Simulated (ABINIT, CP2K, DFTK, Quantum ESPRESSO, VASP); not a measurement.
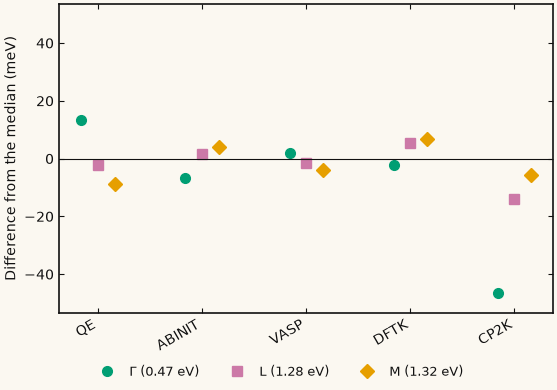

Lowest conduction level at each named k point, counted from the valence-band top at Γ, for wurtzite GaAs, space group P6_3mc, 4 atoms in the cell; a = 3.994 Å, c = 6.586 Å (hexagonal axes). Five programs ran PBE (no spin polarisation, no spin-orbit coupling) on the same cell and 8×8×4 k mesh. The plot shows each result less the median of the plane-wave runs, which the legend gives.

Q: How well do the programs agree?

A: The plane-wave programs (VASP, ABINIT, DFTK and Quantum ESPRESSO) agree within 21 meV at these points; their potentials differ as well, also in the shells treated as valence. CP2K departs by up to −46 meV (at Γ).

| program | kind | valence electrons | Γ (eV) | L (eV) | M (eV) |
| --- | --- | --- | --- | --- | --- |
| Quantum ESPRESSO | plane waves | 36 | 0.484 | 1.281 | 1.315 |
| ABINIT | plane waves | 56 | 0.464 | 1.285 | 1.328 |
| VASP | plane waves | 36 | 0.473 | 1.282 | 1.320 |
| DFTK | plane waves | 56 | 0.469 | 1.288 | 1.331 |
| CP2K | local basis | 36 | 0.424 | 1.269 | 1.318 |

Settings. SSSP 1.3 efficiency PBE, 952 eV cutoff, Fermi-Dirac smearing of 0.05 eV (Quantum ESPRESSO 7.5). JTH PAW PBE v2.0, 463 eV cutoff, Fermi-Dirac smearing of 0.05 eV (ABINIT 10.8.3 (patched build)). VASP PAW PBE potentials, release 64 (As, Ga_d), 520 eV cutoff, Gaussian smearing of 0.029 eV (VASP 6.6.1). dojo.nc.sr.pbe.v0_4_1.standard.upf (PBE), 1143 eV cutoff, Fermi-Dirac smearing of 0.05 eV (DFTK). POTENTIAL_UZH As GTH-PBE-q5, Ga GTH-PBE-q13; TZVP-MOLOPT-PBE-GTH basis, Fermi-Dirac smearing of 0.05 eV (CP2K 2026.2).

Spin-orbit coupling is left out, which matters for As. LDA, GGA and most meta-GGA functionals understate gaps. The usual form of GaAs is zincblende. CP2K: the basis of atomic orbitals isn't converged, which shifts gaps and empty levels.

Wall time with 4 atoms in the input: PBE single point in Quantum ESPRESSO, 73 s on 2 MPI ranks. The hosts were shared with other jobs, which can slow a run.
